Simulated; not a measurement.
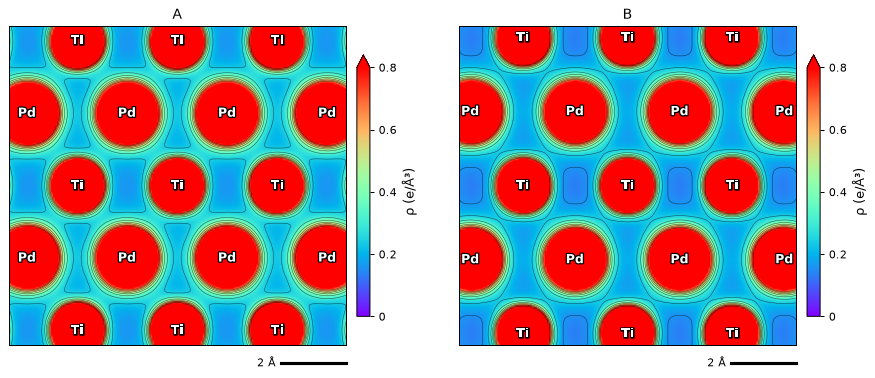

TiPd. The valence charge density (pseudo) of two cells that differ in size and shape, on the (011) plane of each (indices in the axes of the calculation cell), at one length scale and on one colour scale; one has 15.4 and the other 16.8 Å³ an atom.

Computed without spin polarisation.

Computed with an electronic-structure code, DFT PBEsol, scalar-relativistic, plane waves, PAW.

Core electrons are frozen (PAW), and the valence fields are smoothed inside the atomic spheres.

Q: Which panel shows the smaller cell, and what does the compression change?

A: Panel A is the smaller cell, by 9 % in volume. From the larger cell to the smaller, the shortest Ti–Pd contact goes from 2.80 to 2.71 Å, and the density at its midpoint from 0.25 to 0.29 e/Å³; the pressure goes from −12 to 0.0 GPa.

Of two timed runs behind this (PBEsol single point; inputs of 2 atoms), the shorter needed 8.1 s of wall time and the longer 18 s, on one thread of Arm Neoverse V1. The hosts were shared with other jobs. The program was a development build.
